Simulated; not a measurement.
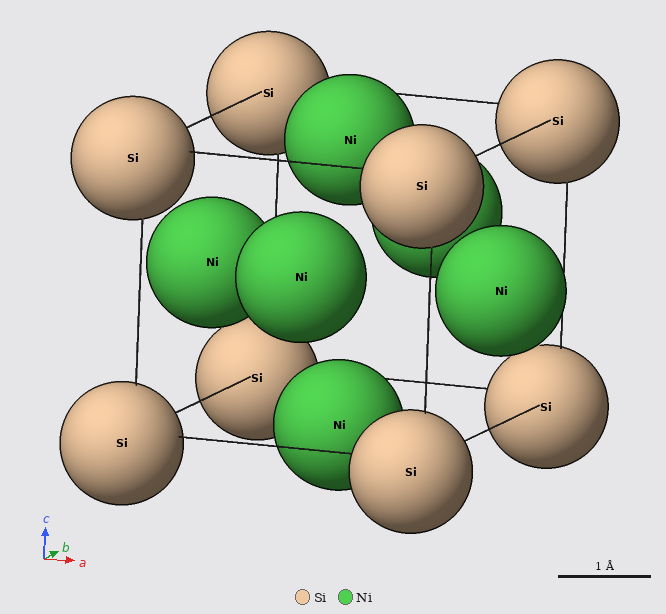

A spheres-only rendering, viewed slightly off an axis. The lines enclose the simulation cell; boundary atoms appear with their images.

The calculation's input:
```yaml
crystal:
  lattice:
    - [3.2648662086, 0.2297081911, -0.0606449719]
    - [0.2297081911, 3.9654198557, 0.1843151248]
    - [-0.0606449719, 0.1843151248, 3.1321171554]
  atoms:
    - { symbol: Si, position: [-0.0531477072, 0.0242065863, -0.0488790216] }
    - { symbol: Ni, position: [0.0218478281, 0.4845349859, 0.4877362094] }
    - { symbol: Ni, position: [0.5517769563, 0.0033892588, 0.5983591838] }
    - { symbol: Ni, position: [0.4795229228, 0.487869169, -0.0372163716] }
basis:
  ecutwfc: 420
kpoints:
  mp_grid: { grid: [10, 10, 10] }
hamiltonian:
  xc: pbesol
scf:
  occupations: { method: gaussian, width: 0.15 }
output:
  forces: true
  stress: true
  eigenvalues: true
```
Run as:
```sh
dft run input.yaml --threads 2 --pin off --max-ram 5120MiB --backend cpu --events-out ev --progress --plain --runs-dir out
```

The calculation: unnamed code, DFT PBEsol, scalar-relativistic, plane waves, PAW, with plane-wave cutoff 420 eV, k-point mesh 10×10×10, Gaussian smearing of 0.15 eV, no spin polarisation (a spin-restricted run, not always the ground state).

> Classify it as metallic or gapped, with the value.

No gap: in this calculation bands cross the Fermi level.

> Give the pressure and its sign.

The computed pressure is 50.1 GPa (compressed: it would expand). The stress isn't hydrostatic: its largest component is 81.4 GPa in size.

The structure was taken from a structure as deposited in the Crystallography Open Database. The cell was then strained or its atoms displaced on purpose. It was the input of a calculation with the program.

At this level of theory the run's own cell isn't at rest (compressed, at 50 GPa and forces up to 14.3 eV/Å), so its distances can differ from those at equilibrium, the more so the softer the solid.

Cost: the PBEsol single point behind this (4 atoms in its input) took 36 s on 2 threads of AMD EPYC 7R43 (Zen 3), with a peak memory of 0.9 GiB. The host was shared, so the time is rough. The program was a development build.
